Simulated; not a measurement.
## Single-point calculation of TiO$_{2}$ (part 2 of 2)

Continued. System: TiO$_{2}$ (P1, 54 atoms in the cell). Method: DFT PBE, scalar-relativistic, plane waves, PAW, no spin polarisation; cutoff 420 eV, 2×1×2 k-mesh, Gaussian smearing of 0.05 eV. The structure derives from a Materials Project entry.

Output, continued:
```
  k-point 0: bands = ["-48.7250", "-48.7248", "-48.6958", "-48.6958", "-48.6957", "-48.6957", "-48.5849", "-48.5847", "-48.5508", "-48.5508", "-48.5471", "-48.5471", "-48.5471", "-48.5471", "-48.5299", "-48.5299", "-48.5299", "-48.5299", "-25.1680", "-25.1680", "-25.1657", "-25.1657", "-25.0639", "-25.0430", "-25.0430", "-25.0416", "-25.0416", "-25.0357", "-25.0357", "-25.0330", "-25.0330", "-25.0185", "-25.0135", "-24.9858", "-24.9491", "-24.9370", "-24.9370", "-24.9315", "-24.9315", "-24.9173",
      "-24.9099", "-24.9099", "-24.8994", "-24.8994", "-24.8490", "-24.8348", "-24.8340", "-24.8248", "-24.8248", "-24.8213", "-24.8158", "-24.8158", "-24.7831", "-24.7741", "-24.7741", "-24.7726", "-24.7726", "-24.7628", "-24.7423", "-24.7423", "-24.7399", "-24.7399", "-24.7193", "-24.7165", "-24.7165", "-24.7158", "-24.7158", "-24.7078", "-24.6867", "-24.6866", "-24.6339", "-24.6331", "-9.9365", "-9.4911", "-9.3666", "-9.0417", "-9.0417", "-8.9779", "-8.9755", "-8.9477",
      "-8.9477", "-8.8820", "-8.8202", "-8.8202", "-8.7418", "-8.7418", "-8.6728", "-8.6728", "-8.6485", "-8.6485", "-8.5153", "-8.5153", "-8.4344", "-8.4344", "-8.4333", "-8.4333", "-8.4060", "-8.4060", "-8.3916", "-8.3557", "-8.3484", "-8.3484", "-8.3373", "-8.3157", "-8.3157", "-8.2745", "-8.1684", "-8.0264", "2.7872", "2.9752", "3.0467", "3.1980", "3.4522", "3.4522", "3.5325", "3.5482", "3.6069", "3.6069", "3.6277", "3.6277",
      "3.6695", "3.6695", "3.6727", "3.6851", "3.6851", "3.8352", "3.8352", "3.8715", "3.8715", "3.9076", "3.9076", "3.9382", "3.9382", "3.9948", "3.9948", "4.1616", "4.1616", "4.1740", "4.1740", "4.2520", "4.3051", "4.3384", "4.3848", "4.5845", "4.6099", "4.6099", "4.6132", "4.6537", "4.6537", "4.7065", "4.7244", "4.7244", "4.7267", "4.8056", "4.9857", "4.9857", "5.0036", "5.0036", "5.1178", "5.1178",
      "5.1320", "5.1358", "5.1358", "5.1729", "5.3491", "5.6877", "5.7116", "5.7116", "5.7401", "5.7401", "5.7604", "5.8988", "5.9894", "5.9894", "6.0008", "6.0008", "6.1134", "6.1134", "6.1358", "6.1358", "6.1669", "6.1669", "6.2727", "6.2727", "6.3070", "6.3327", "6.3360", "6.3360", "6.3532", "6.4268", "6.4268", "6.6979", "6.7334", "6.7334", "6.8139", "6.8153", "6.8153", "6.8240", "6.9572", "6.9572",
      "7.0284", "7.0391", "7.0994", "7.1738", "7.1738", "7.1753", "7.1753", "7.1936", "7.3027", "7.3027", "7.3331", "7.3331", "7.4982", "7.5891", "7.6787", "7.8952", "10.2140", "10.2963", "10.4504", "10.4504", "10.6132", "10.6462", "10.6462", "10.6544", "10.6654", "10.6654", "10.7268", "10.7268", "10.7390", "10.7505", "10.8834", "10.9360", "11.0182", "11.0182", "11.0454", "11.0788", "11.1056", "11.1056", "11.1198", "11.1235",
      "11.2435", "11.2435", "11.2587", "11.2587", "11.3280", "11.3280", "11.3441", "11.3658", "11.3658", "11.3674"]
  k-point 1: bands = ["-48.7250", "-48.7248", "-48.6958", "-48.6958", "-48.6957", "-48.6957", "-48.5849", "-48.5849", "-48.5508", "-48.5506", "-48.5471", "-48.5471", "-48.5471", "-48.5471", "-48.5299", "-48.5299", "-48.5299", "-48.5299", "-25.1661", "-25.1661", "-25.1660", "-25.1660", "-25.0516", "-25.0437", "-25.0437", "-25.0423", "-25.0423", "-25.0378", "-25.0378", "-25.0327", "-25.0327", "-25.0213", "-25.0112", "-24.9913", "-24.9575", "-24.9327", "-24.9327", "-24.9291", "-24.9291", "-24.9170",
      "-24.9105", "-24.9105", "-24.9038", "-24.9038", "-24.8465", "-24.8350", "-24.8340", "-24.8248", "-24.8248", "-24.8171", "-24.8162", "-24.8162", "-24.7851", "-24.7751", "-24.7751", "-24.7719", "-24.7719", "-24.7656", "-24.7413", "-24.7413", "-24.7404", "-24.7404", "-24.7215", "-24.7165", "-24.7165", "-24.7157", "-24.7157", "-24.7060", "-24.6867", "-24.6857", "-24.6339", "-24.6338", "-9.6123", "-9.5556", "-9.5251", "-9.3332", "-9.0117", "-9.0117", "-8.9266", "-8.9226",
      "-8.9226", "-8.8923", "-8.8923", "-8.8430", "-8.7696", "-8.7696", "-8.6842", "-8.6842", "-8.5725", "-8.5725", "-8.5001", "-8.5001", "-8.4531", "-8.4531", "-8.4379", "-8.4357", "-8.4357", "-8.4159", "-8.4159", "-8.3387", "-8.3387", "-8.3307", "-8.3307", "-8.3040", "-8.2417", "-8.1527", "-8.1297", "-8.1134", "2.6412", "2.9821", "3.2340", "3.2977", "3.3119", "3.4182", "3.4182", "3.5532", "3.5663", "3.5663", "3.6504", "3.6504",
      "3.6723", "3.6723", "3.7551", "3.7551", "3.7770", "3.7770", "3.8971", "3.8971", "3.8990", "3.9764", "3.9764", "3.9924", "3.9924", "4.0496", "4.0496", "4.1020", "4.1020", "4.1194", "4.2246", "4.2288", "4.2292", "4.2292", "4.2695", "4.3682", "4.3722", "4.6125", "4.6125", "4.6759", "4.6829", "4.7539", "4.7539", "4.7583", "4.7583", "4.8708", "4.8708", "4.9588", "4.9588", "5.0084", "5.0084", "5.0680",
      "5.1103", "5.1103", "5.3583", "5.4616", "5.5436", "5.5436", "5.5551", "5.5551", "5.5908", "5.8661", "5.9105", "5.9105", "5.9991", "6.0411", "6.0411", "6.0788", "6.0788", "6.1328", "6.1328", "6.1515", "6.2006", "6.2709", "6.3311", "6.3358", "6.3358", "6.3371", "6.3665", "6.3665", "6.4188", "6.4188", "6.5528", "6.5528", "6.6403", "6.6403", "6.6466", "6.7806", "6.8418", "6.8418", "7.0236", "7.0236",
      "7.0342", "7.0602", "7.0868", "7.0868", "7.1174", "7.2118", "7.2118", "7.2169", "7.2505", "7.3119", "7.3119", "7.3649", "7.3649", "7.6657", "7.6869", "7.8010", "10.2825", "10.3487", "10.3804", "10.3804", "10.5240", "10.6060", "10.6060", "10.6086", "10.6248", "10.6961", "10.6961", "10.7539", "10.7539", "10.7749", "10.8421", "10.9132", "10.9499", "11.0376", "11.0376", "11.0983", "11.1099", "11.1144", "11.1144", "11.1259",
      "11.2414", "11.2414", "11.2425", "11.2425", "11.3299", "11.3299", "11.3664", "11.3880", "11.3880", "11.3941"]
  k-point 2: bands = ["-48.7153", "-48.7153", "-48.7151", "-48.7151", "-48.6861", "-48.6860", "-48.5729", "-48.5729", "-48.5728", "-48.5728", "-48.5433", "-48.5433", "-48.5433", "-48.5433", "-48.5289", "-48.5289", "-48.5285", "-48.5284", "-25.2710", "-25.2705", "-25.1383", "-25.1372", "-25.1311", "-25.1307", "-25.0290", "-25.0290", "-25.0043", "-25.0043", "-24.9882", "-24.9882", "-24.9620", "-24.9620", "-24.9494", "-24.9494", "-24.9405", "-24.9405", "-24.9336", "-24.9336", "-24.9230", "-24.9230",
      "-24.9030", "-24.9007", "-24.8898", "-24.8865", "-24.8268", "-24.8268", "-24.8197", "-24.8197", "-24.8105", "-24.8105", "-24.7950", "-24.7950", "-24.7797", "-24.7791", "-24.7740", "-24.7730", "-24.7702", "-24.7702", "-24.7561", "-24.7561", "-24.7348", "-24.7348", "-24.7336", "-24.7328", "-24.7324", "-24.7318", "-24.7302", "-24.7302", "-24.7000", "-24.7000", "-24.6965", "-24.6965", "-9.6562", "-9.6562", "-9.2749", "-9.2749", "-9.1495", "-9.1495", "-8.9455", "-8.9284",
      "-8.8440", "-8.8440", "-8.7836", "-8.7836", "-8.7456", "-8.7416", "-8.7389", "-8.7349", "-8.6798", "-8.6798", "-8.4955", "-8.4955", "-8.4435", "-8.4435", "-8.4363", "-8.4363", "-8.4021", "-8.3893", "-8.3716", "-8.3716", "-8.3682", "-8.3228", "-8.2834", "-8.2834", "-8.1705", "-8.1684", "-8.1660", "-8.1660", "3.1201", "3.1201", "3.1291", "3.2012", "3.2638", "3.2638", "3.3379", "3.3554", "3.3554", "3.4450", "3.4508", "3.4508",
      "3.5702", "3.7119", "3.7119", "3.7185", "3.7185", "3.7536", "3.9009", "3.9009", "3.9595", "3.9595", "3.9619", "3.9619", "3.9966", "4.0149", "4.0406", "4.0406", "4.1322", "4.1853", "4.1853", "4.2422", "4.2422", "4.2620", "4.2620", "4.2786", "4.4018", "4.4162", "4.4609", "4.6080", "4.7574", "4.7574", "4.7806", "4.9878", "5.0409", "5.0409", "5.0935", "5.0935", "5.2368", "5.2597", "5.2597", "5.2736",
      "5.5455", "5.6069", "5.6069", "5.6349", "5.6740", "5.6740", "5.7099", "5.7099", "5.7601", "5.7601", "5.7817", "5.8347", "5.8850", "5.9359", "5.9359", "6.0106", "6.0218", "6.0218", "6.0328", "6.0947", "6.0947", "6.1087", "6.1317", "6.1317", "6.1368", "6.1368", "6.2572", "6.2572", "6.2623", "6.3814", "6.5293", "6.5293", "6.5440", "6.6641", "6.6677", "6.7810", "6.7810", "6.7976", "6.9092", "7.0103",
      "7.0103", "7.0418", "7.0418", "7.0928", "7.0928", "7.1409", "7.1409", "7.1706", "7.1706", "7.1994", "7.2792", "7.3765", "7.6114", "7.6114", "7.7610", "7.7610", "10.3736", "10.4950", "10.5119", "10.5728", "10.5933", "10.5933", "10.7107", "10.7107", "10.7182", "10.7182", "10.8079", "10.8079", "10.8190", "10.8190", "10.8977", "10.8977", "10.9257", "10.9257", "10.9379", "11.0221", "11.0221", "11.0597", "11.0597", "11.1713",
      "11.1713", "11.1732", "11.3044", "11.3262", "11.3398", "11.3398", "11.3993", "11.4452", "11.4480", "11.4664"]
  k-point 3: bands = ["-48.7153", "-48.7153", "-48.7151", "-48.7151", "-48.6861", "-48.6860", "-48.5729", "-48.5729", "-48.5729", "-48.5729", "-48.5433", "-48.5433", "-48.5432", "-48.5432", "-48.5289", "-48.5289", "-48.5285", "-48.5284", "-25.2710", "-25.2705", "-25.1383", "-25.1371", "-25.1311", "-25.1307", "-25.0191", "-25.0191", "-25.0031", "-25.0031", "-24.9841", "-24.9841", "-24.9681", "-24.9681", "-24.9477", "-24.9477", "-24.9460", "-24.9460", "-24.9426", "-24.9426", "-24.9203", "-24.9203",
      "-24.9030", "-24.9007", "-24.8897", "-24.8866", "-24.8286", "-24.8286", "-24.8185", "-24.8185", "-24.8109", "-24.8109", "-24.7929", "-24.7929", "-24.7803", "-24.7784", "-24.7736", "-24.7734", "-24.7696", "-24.7696", "-24.7583", "-24.7583", "-24.7342", "-24.7342", "-24.7337", "-24.7328", "-24.7324", "-24.7318", "-24.7305", "-24.7305", "-24.6995", "-24.6995", "-24.6961", "-24.6961", "-9.4478", "-9.4478", "-9.2973", "-9.2973", "-9.2549", "-9.2549", "-9.1177", "-9.1177",
      "-8.9451", "-8.9290", "-8.7453", "-8.7435", "-8.7435", "-8.7429", "-8.7389", "-8.7338", "-8.6898", "-8.6898", "-8.5353", "-8.5353", "-8.4026", "-8.4026", "-8.4016", "-8.3889", "-8.3695", "-8.3385", "-8.3385", "-8.3218", "-8.2759", "-8.2759", "-8.2606", "-8.2606", "-8.2165", "-8.2165", "-8.1713", "-8.1681", "3.0234", "3.0234", "3.1293", "3.2007", "3.2636", "3.2636", "3.3371", "3.4462", "3.4712", "3.4712", "3.5208", "3.5208",
      "3.5689", "3.6906", "3.6906", "3.7553", "3.7604", "3.7604", "3.7874", "3.7874", "3.9378", "3.9378", "3.9686", "3.9686", "3.9973", "3.9984", "3.9984", "4.0155", "4.0466", "4.0466", "4.1316", "4.2413", "4.2413", "4.2785", "4.3891", "4.3891", "4.3986", "4.4175", "4.4613", "4.6062", "4.7816", "4.7909", "4.7909", "4.9884", "5.0039", "5.0039", "5.2284", "5.2284", "5.2357", "5.2753", "5.4144", "5.4144",
      "5.4637", "5.4637", "5.5455", "5.5490", "5.5490", "5.6345", "5.6434", "5.6434", "5.7544", "5.7544", "5.7840", "5.8343", "5.8704", "5.8704", "5.8852", "6.0028", "6.0028", "6.0119", "6.0337", "6.1079", "6.1751", "6.1751", "6.2636", "6.2957", "6.2957", "6.3213", "6.3213", "6.3394", "6.3394", "6.3786", "6.5438", "6.5551", "6.5551", "6.5700", "6.5700", "6.6635", "6.6660", "6.7956", "6.8081", "6.8081",
      "6.8573", "6.8573", "6.9117", "7.0885", "7.0885", "7.1973", "7.2695", "7.2695", "7.2794", "7.3788", "7.4228", "7.4228", "7.5818", "7.5818", "7.7158", "7.7158", "10.3720", "10.4271", "10.4271", "10.4953", "10.5120", "10.5737", "10.6269", "10.6269", "10.7647", "10.7647", "10.7648", "10.7649", "10.8899", "10.8899", "10.9225", "10.9225", "10.9328", "10.9328", "10.9377", "11.0300", "11.0300", "11.0573", "11.0573", "11.1735",
      "11.2315", "11.2315", "11.2794", "11.2794", "11.3043", "11.3262", "11.3466", "11.3466", "11.3777", "11.3777"]
```

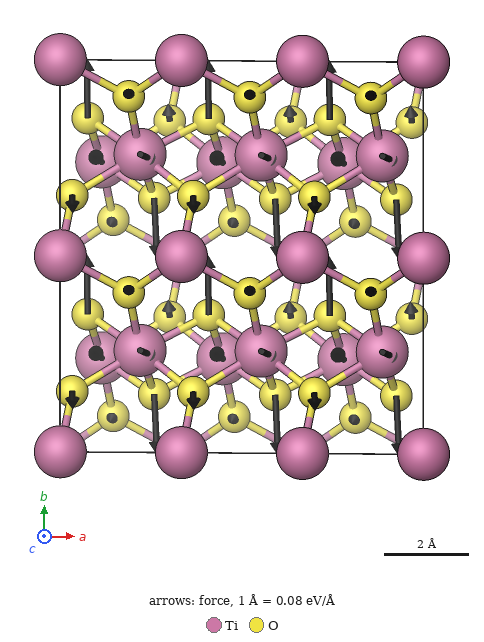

**Figure 1.** Forces on the atoms as black arrows (ball-and-stick view of the cell of the calculation, along the c axis); the smallest are left out. The largest act on O25, O26, O27, O28, O29, O30 and 6 more (0.12 eV/Å); Ti1, Ti2, Ti3, Ti4, Ti5, Ti6 (0.10 eV/Å); Ti7, Ti8, Ti9, Ti10, Ti11, Ti12 (0.09 eV/Å); O31, O32, O33, O34, O35, O36 and 6 more (0.04 eV/Å). Atoms are counted from 1 in the order of the input and aren't labelled in the picture. 

The run behind this (54 atoms in its input) needed 2.4 s on 8 threads of AMD EPYC 9R45 (Zen 5), with a peak memory of 3.1 GiB. The command was `dft run input.yaml --threads 8 --pin off --max-ram 16384MiB --backend cpu --events-out ev --progress --plain --runs-dir out`. The host was shared with other jobs. The program was a development build.
